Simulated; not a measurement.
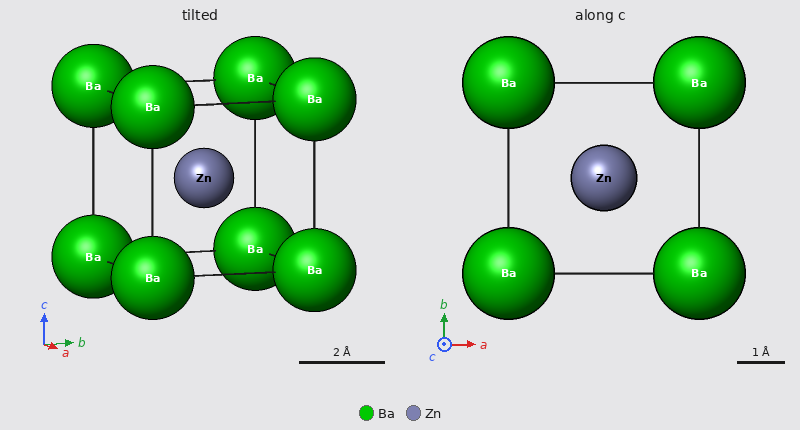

BaZn, caesium chloride (CsCl, B2) type, space group Pm-3m (No. 221), a = 4.079 Å, b = 4.079 Å, c = 4.079 Å, α = 90.00°, β = 90.00°, γ = 90.00°. Shown here is a spheres-only view of the crystal, taken slightly off an axis and along the c axis. Thin lines show the conventional unit cell, with boundary atoms drawn in all their periodic places. This one geometry was run with four functionals. The cell is a structure listed in the Materials Project. It needn't be the stable form of this composition.

Alike in all runs: unnamed code; potentials built-in PAW; cutoff 420 eV; k mesh 4 × 4 × 4 on the run's cell of 2 atoms; occupations fermi-dirac, width 0.05 eV; no spin polarisation; no spin-orbit coupling. All runs are metallic.

| level | pressure (GPa) |
| --- | --- |
| HSE06 | 0.1 |
| PBEsol | -1.8 |
| LDA | -3.0 |
| PBE0 | ? |

> Fill in the row of PBE0.

Pressure -0.2 GPa. That is between PBEsol and HSE06 in pressure.

> Order the levels by the equilibrium volume that these pressures point to, smallest first.

LDA (-3.0 GPa), PBEsol (-1.8 GPa), PBE0 (-0.2 GPa), HSE06 (0.1 GPa). A higher pressure at one volume points to a larger equilibrium volume, as long as the bulk moduli are alike; rows a few tenths of a GPa apart can't be told apart.

Notes on single rows: HSE06 and PBE0: the k mesh is coarse (spacing up to 0.39 Å⁻¹), so the values aren't converged, least of all with exact exchange; HSE06, PBEsol, LDA and PBE0: the k mesh is coarse (spacing up to 0.39 Å⁻¹), so the values aren't converged.

Caveat: rows whose functional differs from that of their potentials carry a shift in pressure and volume, which can reorder them.

Cost: 4 timed runs behind this (inputs of 2 atoms) took 0.88 to 18 s of wall time each, on 2 threads of Intel Xeon Platinum 8488C (Sapphire Rapids). Launch command: `dft run input.yaml --threads 2 --pin off --max-ram 5632MiB --backend cpu --events-out ev --progress --plain --runs-dir out`. The hosts were shared, and the program was a development build.
